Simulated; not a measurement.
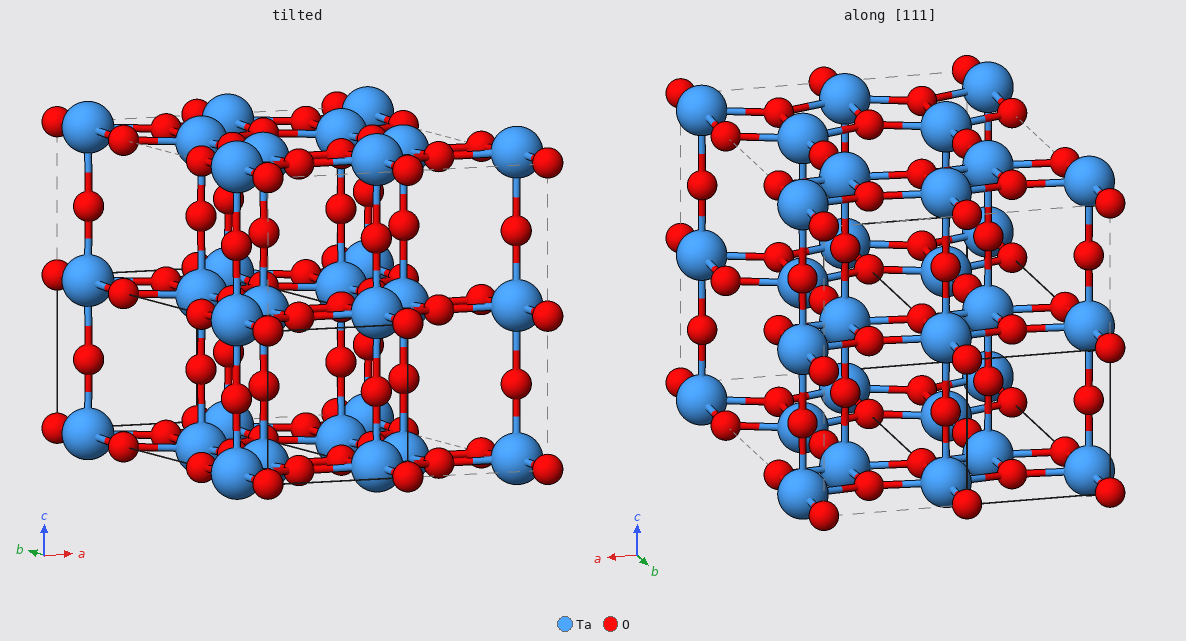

Drawn in the ball-and-stick manner and seen slightly off an axis and along [111]. The picture spans 2×1×2 cells, one conventional unit cell being drawn with solid lines. Cell: a = 3.838 Å, b = 12.993 Å, c = 3.869 Å, α = 90.00°, β = 90.00°, γ = 90.00°.

Its composition is Ta2O5. It belongs to space group Pmmn (No. 59) and has a primitive orthorhombic lattice. Counting shared atoms by their share gives 4 Ta, 10 O, or 14 atoms. Each Ta atom is coordinated by six O at about 1.9 to 2.2 Å. O takes three kinds of site: 4e with three Ta at about 2.0 to 2.2 Å; 4e with two Ta in a linear arrangement at about 1.9 to 2.0 Å; 2a with two Ta in a linear arrangement at about 1.9 Å. Some metal-metal contacts may not be counted. The bonds build a three-dimensional framework.

The initial geometry was a structure listed in the Materials Project. Earlier steps of the study, as a rule a relaxation of our own, may have changed the cell and positions, so they can lie some per cent off the listed ones. It was run through an electronic-structure code as a DFT input.

Cost: the PBEsol phonon run behind this took 19 min on 4 threads of Arm Neoverse N1, with a peak memory of 4 GiB. The command was `dft run input.yaml --threads 4 --pin off --max-ram 12288MiB --backend cpu --events-out ev --progress --plain --runs-dir out`. The host was shared, and the program was a development build.
